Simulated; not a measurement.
Given this structure:

```xyz
6
Lattice="3.4967 0.0000 -0.0001 -1.7483 3.0283 0.0000 -0.0003 -0.0001 13.6977" Properties=species:S:1:pos:R:3 pbc="T T T"
Te   -0.0002    2.0198    8.4556
Te    1.7492    1.0098    1.6080
Te   -0.0001    2.0198   12.0897
Te    1.7492    1.0099    5.2421
Mo    0.0008    2.0193    3.4251
Mo    1.7482    1.0104   10.2726
```

Characterise the structure given above.

Chemical formula Te₂Mo. Within 0.01 Å the space group is P6_3/mmc (No. 194), primitive hexagonal: 2H molybdenite (MoS₂) type. Cell content 4 Te, 2 Mo; Z = 2. About every Te there are three Mo in a trigonal pyramidal arrangement at 2.72 Å. Each Mo atom is coordinated by six Te in a trigonal prismatic arrangement at 2.72 Å. The contacts within bonding distance build Te2Mo layers parallel to (001).

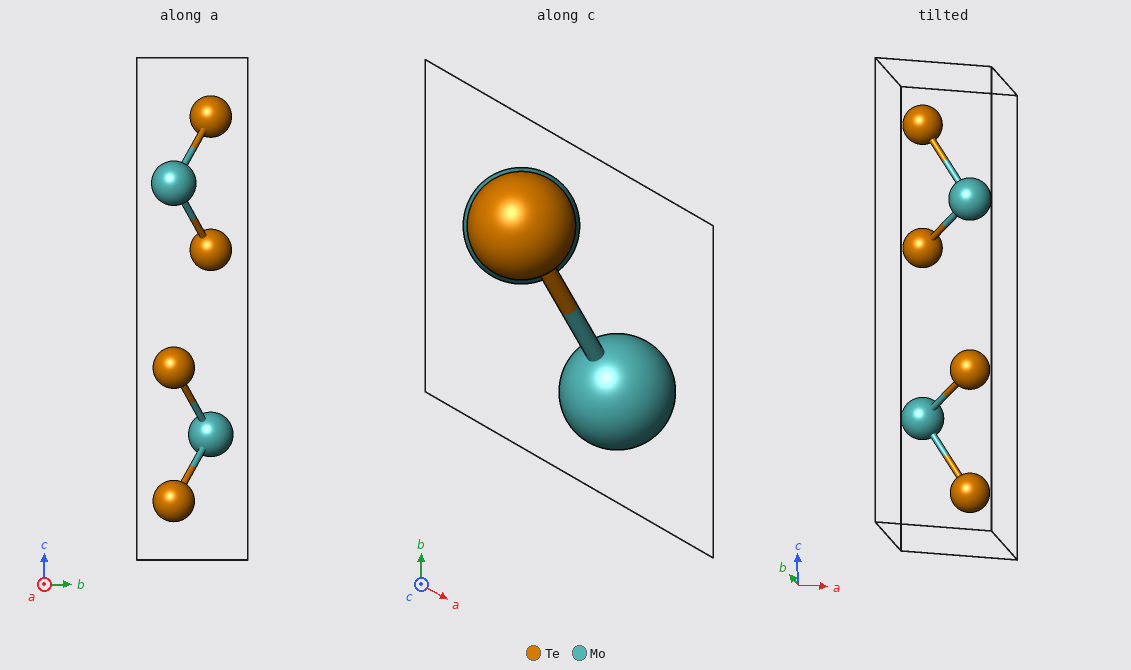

A ball-and-stick rendering, viewed along the a axis, along the c axis and slightly off an axis. The box is the unit cell; atoms on or close to its faces, edges and corners are drawn wherever they repeat.

The structure comes from a structure as deposited in the Crystallography Open Database. Atoms and cell were optimised with DFT PBE+D3(BJ), scalar-relativistic, plane waves, PAW.

Run time: the PBE+D3(BJ) cell relaxation behind this (6 atoms in its input) took 5.1 min on 2 threads of Arm Neoverse V2, with a peak memory of 1 GiB. Launch command: `dft run input.yaml --threads 2 --pin off --max-ram 5120MiB --backend cpu --events-out ev --progress --plain --runs-dir out`. The host was shared, and the program was a development build.
